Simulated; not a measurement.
# ZrO: geometry relaxation (part 1 of 2)

ZrO (2 atoms in the cell), computed with DFT r2SCAN, scalar-relativistic, plane waves, PAW, no spin polarisation.

The structure was made by swapping elements on the sites of another compound; it need not be a known phase. It belongs to a series of runs on one base structure; here: S -> O on all its sites, cell and atoms relaxed.

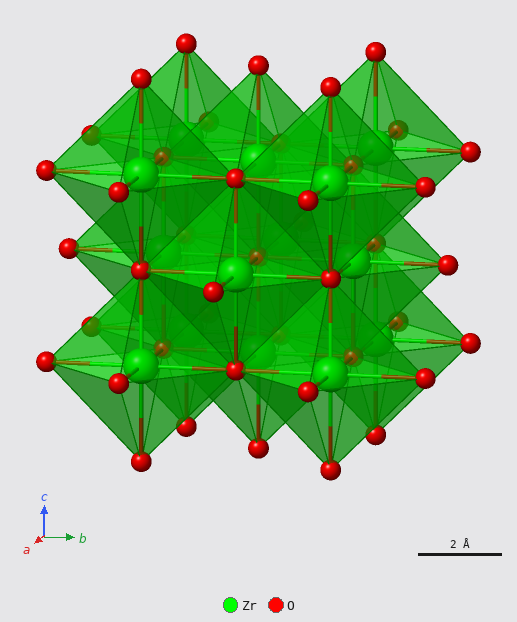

**Figure 1.** The starting structure (polyhedral view of the cell 4 times as large as that of the calculation, set on its symmetry axes, seen slightly off an axis; polyhedra are completed across the faces of the cell). An atom can appear more than once, as a periodic image.

Input
```yaml
crystal:
  lattice:
    - [0.0, 2.3624011075, 2.3624011075]
    - [2.3624011075, 0.0, 2.3624011075]
    - [2.3624011075, 2.3624011075, 0.0]
  atoms:
    - { symbol: Zr, position: [0.0, 0.0, 0.0] }
    - { symbol: O, position: [0.5, 0.5, 0.5] }
basis:
  ecutwfc: 500
kpoints:
  mp_grid: { grid: [8, 8, 8] }
hamiltonian:
  xc: r2scan
scf:
  occupations: { method: gaussian, width: 0.1 }
output:
  forces: true
  stress: true
  eigenvalues: true
relax:
  adjacent_minimum: "off"
  f_tol: 0.05
  max_steps: 60
  cell: { stress_tol: 0.5 }
```

Hardware: 1 thread of Arm Neoverse V2, 24 GiB of memory available, shared host.

Run as:
```bash
dft run input.yaml --threads 1 --pin off --max-ram 2560MiB --backend cpu --events-out ev --progress --plain --runs-dir out
```

The program's output
```
Engine: dft, aarch64-unknown-linux-gnu
Pseudopotentials: kind: paw
Pseudopotential: Zr, paw, valence charge 12, recommended cutoff 500 eV (meta_gga), Zr.paw
Pseudopotential: O, paw, valence charge 6, recommended cutoff 500 eV (meta_gga), O.paw
Functional definition: r2SCAN
  parameter k0 = 0.174
  parameter k1 = 0.065
  parameter a1 = 4.9479
  exchange = r2scan_x(k0 = k0, k1 = k1, a1 = a1)
  correlation = r2scan_c
Crystal: 2 atoms, lattice volume = 26.369 Å³
Basis set: ecut = 500 eV, 645 PW (Γ), exchange–correlation on 100×100×100 points (64 copies of the dense FFT grid, shifted against one another)
Bands: 13, of which v1, the nominal top of the filled ones, is band 9 counted from 1 (8 counted from 0)
Symmetry: 48 space group operations
Space group: Fm-3m (ITA 225), of the structure as read, at distance tolerance 3.0e-5 Å
k-points: 29 of 512
Non-local potential: Zr, projectors of the file, l = 0: 3, l = 1: 2, l = 2: 2, l = 3: 2
Non-local potential: O, projectors of the file, l = 0: 2, l = 1: 2, l = 2: 1
PAW form: soft (Blöchl's): semilocal exchange-correlation on the pseudo side does not see the compensation charge
PAW frozen core: Zr, regenerated for the run's functional (the file was generated under x = pbe(κ = 0.804, μ = 0.2195149727645171), c = pbe(β = 0.06672455060314922))
PAW frozen core: O, regenerated for the run's functional (the file was generated under x = pbe(κ = 0.804, μ = 0.2195149727645171), c = pbe(β = 0.06672455060314922))
PAW one-centre angular grid: Zr, 590 points (default); XC on 160 Gauss nodes
PAW one-centre angular grid: O, 302 points (default); XC on 160 Gauss nodes
Initial density: superposition of atomic densities (neutral atoms: chi_scale 0, normalization atom), corrected by the library's trained network
Initial wavefunctions: pseudopotential atomic-orbital guess
Functional: x = r2scan, c = r2scan; τ floored in thin density (d = 2e-4 eV/Å³)
SCF iter   1: F=—  HF=-4765.667757 eV  |F-HF|=—  |Δ(HF+E_count)|=         —  Δρ=1.10e-2  dr2=2.67e-2  dr2_τ=5.95e-2  ethr=1.77e-3  ⟨swp⟩=5.0  Hψ=1856  notcnv=0
preconditioner: auto → none  [metal: Δε(μ)=0.069 eV  Ē_g=11.622 eV  σ=0.100 eV  W_gap=0.36  n_scr=8 (ndim 8)  ℏωp=22.9 eV  f_vac=0.000  D(μ)=1.19/eV (n_scr^D=14)  sad-step TF]
SCF iter   2: F=—  HF=-4765.754209 eV  |F-HF|=—  |Δ(HF+E_count)|=   8.65e-2  Δρ=6.71e-3  dr2=9.50e-3  dr2_τ=3.86e-4  ethr=1.49e-4  ⟨swp⟩=2.0  Hψ=869  notcnv=0  defer=1
SCF iter   3: F=—  HF=-4765.755605 eV  |F-HF|=—  |Δ(HF+E_count)|=   1.40e-3  Δρ=6.20e-3  dr2=9.21e-3  dr2_τ=7.80e-4  ethr=5.28e-5  ⟨swp⟩=2.0  Hψ=629  notcnv=0  defer=1
SCF iter   4: F=—  HF=-4765.753559 eV  |F-HF|=—  |Δ(HF+E_count)|=   2.05e-3  Δρ=1.18e-3  dr2=3.79e-4  dr2_τ=2.14e-5  ethr=5.12e-5  ⟨swp⟩=1.9  Hψ=496  notcnv=0  defer=1
SCF iter   5: F=—  HF=-4765.753536 eV  |F-HF|=—  |Δ(HF+E_count)|=   2.38e-5  Δρ=3.47e-4  dr2=3.34e-5  dr2_τ=8.65e-7  ethr=2.10e-6  ⟨swp⟩=1.7  Hψ=568  notcnv=0  defer=1
SCF iter   6: F=—  HF=-4765.753532 eV  |F-HF|=—  |Δ(HF+E_count)|=   3.68e-6  Δρ=6.46e-5  dr2=1.20e-6  dr2_τ=6.53e-8  ethr=1.86e-7  ⟨swp⟩=2.2  Hψ=530  notcnv=0  defer=1
SCF iter   7: F=-4765.753532 eV  HF=-4765.753532 eV  |F-HF|=6.01e-10  |Δ(HF+E_count)|=   2.72e-7  Δρ=7.01e-6  dr2=3.58e-9  dr2_τ=1.08e-9  ethr=5.56e-10  ⟨swp⟩=3.1  Hψ=1522  notcnv=0
SCF 1 converged in 7 iterations: F = -4765.753532 eV  dr2 = 3.58e-9
  greatest PAW one-centre occupation: 0.989 electrons in one spin orbital (limit 2), on the Zr atom at site 0 (counted from 0), in its partial waves of l = 0
relax step   1: F+E_penalty+E_count = -4765.75353170 eV  Δ(F+E_penalty+E_count) = +0.000e0 eV  max|allowed force component| = 7.179e-29 eV/Å  Δτ_max = 0.0000 Å  P = -15.888 GPa  Ω = 26.369 Å³  (7 SCF iters, dr2 threshold 1.00e-7 eV, accepted)
Crystal: 2 atoms, lattice volume = 22.850 Å³
Basis set: ecut = 500 eV, 561 PW (Γ), exchange–correlation on 100×100×100 points (64 copies of the dense FFT grid, shifted against one another)
Initial density: handed on by an earlier stage of this run
Initial wavefunctions: those handed on with the density
iter 1 solved again at ethr=2.18e-5 eV; its pass at ethr=3.10e-3 eV (dr2=3.93e-3 eV) is discarded
SCF iter   1: F=—  HF=-4765.455582 eV  |F-HF|=—  |Δ(HF+E_count)|=         —  Δρ=5.30e-3  dr2=3.98e-3  dr2_τ=2.95e-1  ethr=2.18e-5  ⟨swp⟩=2.1  Hψ=2596  notcnv=0
preconditioner: auto → none  [metal: Δε(μ)=0.105 eV  Ē_g=20.116 eV  σ=0.100 eV  W_gap=0.49  n_scr=8 (ndim 8)  ℏωp=31.1 eV  f_vac=0.000  D(μ)=1.19/eV (n_scr^D=14)]
SCF iter   2: F=—  HF=-4765.851020 eV  |F-HF|=—  |Δ(HF+E_count)|=   3.95e-1  Δρ=6.99e-3  dr2=8.02e-3  dr2_τ=1.06e-3  ethr=2.18e-5  ⟨swp⟩=2.3  Hψ=774  notcnv=0
SCF iter   3: F=—  HF=-4765.850575 eV  |F-HF|=—  |Δ(HF+E_count)|=   4.45e-4  Δρ=2.74e-3  dr2=9.29e-4  dr2_τ=2.48e-4  ethr=2.18e-5  ⟨swp⟩=2.0  Hψ=611  notcnv=0
SCF iter   4: F=—  HF=-4765.850969 eV  |F-HF|=—  |Δ(HF+E_count)|=   3.94e-4  Δρ=1.16e-3  dr2=1.92e-4  dr2_τ=1.50e-5  ethr=5.16e-6  ⟨swp⟩=2.4  Hψ=687  notcnv=0
SCF iter   5: F=—  HF=-4765.850993 eV  |F-HF|=—  |Δ(HF+E_count)|=   2.42e-5  Δρ=3.39e-4  dr2=2.51e-5  dr2_τ=1.42e-6  ethr=1.07e-6  ⟨swp⟩=2.2  Hψ=450  notcnv=0
SCF iter   6: F=—  HF=-4765.850991 eV  |F-HF|=—  |Δ(HF+E_count)|=   2.39e-6  Δρ=1.22e-4  dr2=3.42e-6  dr2_τ=1.54e-7  ethr=1.40e-7  ⟨swp⟩=2.2  Hψ=457  notcnv=0
SCF iter   7: F=-4765.850990 eV  HF=-4765.850990 eV  |F-HF|=2.93e-9  |Δ(HF+E_count)|=   3.94e-7  Δρ=7.98e-6  dr2=1.11e-8  dr2_τ=1.08e-9  ethr=1.11e-9  ⟨swp⟩=3.0  Hψ=1504  notcnv=0
SCF 2 converged in 7 iterations: F = -4765.850990 eV  dr2 = 1.11e-8
  greatest PAW one-centre occupation: 0.989 electrons in one spin orbital (limit 2), on the Zr atom at site 0 (counted from 0), in its partial waves of l = 1
relax step   2: F+E_penalty+E_count = -4765.85099011 eV  Δ(F+E_penalty+E_count) = -9.746e-2 eV  max|allowed force component| = 5.851e-30 eV/Å  Δτ_max = 0.0000 Å  P = +11.525 GPa  Ω = 22.850 Å³  energy of the carried Pulay correction = +2.404e-3 eV  (7 SCF iters, dr2 threshold 2.00e-7 eV, accepted)
Crystal: 2 atoms, lattice volume = 24.208 Å³
Basis set: ecut = 500 eV, 609 PW (Γ), exchange–correlation on 100×100×100 points (64 copies of the dense FFT grid, shifted against one another)
iter 1 solved again at ethr=2.45e-6 eV; its pass at ethr=3.10e-3 eV (dr2=4.41e-4 eV) is discarded
SCF iter   1: F=—  HF=-4765.812380 eV  |F-HF|=—  |Δ(HF+E_count)|=         —  Δρ=2.19e-3  dr2=4.66e-4  dr2_τ=5.29e-2  ethr=2.45e-6  ⟨swp⟩=2.3  Hψ=2620  notcnv=0
preconditioner: auto → none  [metal: Δε(μ)=0.084 eV  Ē_g=12.176 eV  σ=0.100 eV  W_gap=0.42  n_scr=8 (ndim 8)  ℏωp=23.9 eV  f_vac=0.000  D(μ)=1.36/eV (n_scr^D=14)]
SCF iter   2: F=—  HF=-4765.885758 eV  |F-HF|=—  |Δ(HF+E_count)|=   7.34e-2  Δρ=3.13e-3  dr2=1.83e-3  dr2_τ=1.66e-4  ethr=2.45e-6  ⟨swp⟩=2.7  Hψ=877  notcnv=0  recentre
SCF iter   3: F=—  HF=-4765.885453 eV  |F-HF|=—  |Δ(HF+E_count)|=   3.05e-4  Δρ=1.65e-3  dr2=4.97e-4  dr2_τ=3.76e-5  ethr=2.45e-6  ⟨swp⟩=2.0  Hψ=489  notcnv=0
SCF iter   4: F=—  HF=-4765.885467 eV  |F-HF|=—  |Δ(HF+E_count)|=   1.44e-5  Δρ=1.11e-3  dr2=2.65e-4  dr2_τ=2.15e-5  ethr=2.45e-6  ⟨swp⟩=2.1  Hψ=599  notcnv=0
SCF iter   5: F=—  HF=-4765.885409 eV  |F-HF|=—  |Δ(HF+E_count)|=   5.82e-5  Δρ=1.10e-4  dr2=1.94e-6  dr2_τ=1.33e-7  ethr=1.47e-6  ⟨swp⟩=2.1  Hψ=483  notcnv=0
SCF iter   6: F=—  HF=-4765.885409 eV  |F-HF|=—  |Δ(HF+E_count)|=   6.45e-8  Δρ=3.11e-5  dr2=1.84e-7  dr2_τ=2.01e-8  ethr=1.11e-9  ⟨swp⟩=3.1  Hψ=1583  notcnv=0
SCF iter   7: F=-4765.885409 eV  HF=-4765.885409 eV  |F-HF|=4.08e-8  |Δ(HF+E_count)|=   2.39e-8  Δρ=1.61e-5  dr2=5.75e-8  dr2_τ=3.04e-9  ethr=1.02e-9  ⟨swp⟩=2.7  Hψ=1313  notcnv=0
SCF 3 converged in 7 iterations: F = -4765.885409 eV  dr2 = 5.75e-8
relax step   3: F+E_penalty+E_count = -4765.88540911 eV  Δ(F+E_penalty+E_count) = -3.442e-2 eV  max|allowed force component| = 4.602e-29 eV/Å  Δτ_max = 0.0000 Å  P = -2.430 GPa  Ω = 24.208 Å³  energy of the carried Pulay correction = +1.436e-3 eV  (7 SCF iters, dr2 threshold 2.00e-7 eV, accepted)
Crystal: 2 atoms, lattice volume = 23.960 Å³
iter 1 solved again at ethr=1.21e-7 eV; its pass at ethr=3.10e-3 eV (dr2=2.18e-5 eV) is discarded
SCF iter   1: F=—  HF=-4765.885235 eV  |F-HF|=—  |Δ(HF+E_count)|=         —  Δρ=3.69e-4  dr2=1.53e-5  dr2_τ=1.60e-3  ethr=1.21e-7  ⟨swp⟩=2.0  Hψ=2415  notcnv=0
preconditioner: auto → none  [metal: Δε(μ)=0.089 eV  Ē_g=19.742 eV  σ=0.100 eV  W_gap=0.44  n_scr=8 (ndim 8)  ℏωp=30.3 eV  f_vac=0.000  D(μ)=1.32/eV (n_scr^D=14)]
SCF iter   2: F=—  HF=-4765.887659 eV  |F-HF|=—  |Δ(HF+E_count)|=   2.42e-3  Δρ=5.71e-4  dr2=6.09e-5  dr2_τ=5.68e-6  ethr=8.53e-8  ⟨swp⟩=2.6  Hψ=748  notcnv=0  recentre
SCF iter   3: F=—  HF=-4765.887647 eV  |F-HF|=—  |Δ(HF+E_count)|=   1.16e-5  Δρ=3.08e-4  dr2=1.39e-5  dr2_τ=1.28e-6  ethr=8.53e-8  ⟨swp⟩=2.0  Hψ=487  notcnv=0
SCF iter   4: F=—  HF=-4765.887650 eV  |F-HF|=—  |Δ(HF+E_count)|=   2.97e-6  Δρ=1.80e-4  dr2=5.47e-6  dr2_τ=9.30e-7  ethr=7.73e-8  ⟨swp⟩=2.0  Hψ=637  notcnv=0
SCF iter   5: F=—  HF=-4765.887650 eV  |F-HF|=—  |Δ(HF+E_count)|=   5.59e-8  Δρ=1.74e-4  dr2=7.10e-6  dr2_τ=4.30e-7  ethr=3.04e-8  ⟨swp⟩=2.0  Hψ=530  notcnv=0
SCF iter   6: F=—  HF=-4765.887649 eV  |F-HF|=—  |Δ(HF+E_count)|=   1.09e-6  Δρ=9.70e-5  dr2=2.21e-6  dr2_τ=8.50e-8  ethr=3.04e-8  ⟨swp⟩=1.3  Hψ=412  notcnv=0
SCF iter   7: F=—  HF=-4765.887649 eV  |F-HF|=—  |Δ(HF+E_count)|=   4.09e-7  Δρ=2.91e-5  dr2=2.02e-7  dr2_τ=7.82e-9  ethr=1.23e-8  ⟨swp⟩=2.2  Hψ=475  notcnv=0
SCF iter   8: F=-4765.887649 eV  HF=-4765.887649 eV  |F-HF|=1.96e-8  |Δ(HF+E_count)|=   3.12e-8  Δρ=1.11e-5  dr2=2.90e-8  dr2_τ=1.46e-9  ethr=1.11e-9  ⟨swp⟩=4.0  Hψ=1127  notcnv=0
SCF 4 converged in 8 iterations: F = -4765.887649 eV  dr2 = 2.90e-8
relax step   4: F+E_penalty+E_count = -4765.88764895 eV  Δ(F+E_penalty+E_count) = -2.240e-3 eV  max|allowed force component| = 1.183e-30 eV/Å  Δτ_max = 0.0000 Å  P = -0.214 GPa  Ω = 23.960 Å³  energy of the carried Pulay correction = +1.609e-3 eV  (8 SCF iters, dr2 threshold 2.00e-7 eV, accepted)
Basis set: ecut = 500 eV, 609 PW (Γ), exchange–correlation on 96×96×96 points (64 copies of the dense FFT grid, shifted against one another)
Initial wavefunctions: pseudopotential atomic-orbital guess (no wavefunctions were taken with the density)
iter 1 solved again at ethr=4.95e-8 eV; its pass at ethr=3.10e-3 eV (dr2=8.92e-6 eV) is discarded
```

The r2SCAN cell relaxation behind this (2 atoms in its input) took 8.8 s of wall time on one thread of Arm Neoverse V2. The machine was shared, so the time is rough. The program was a development build.
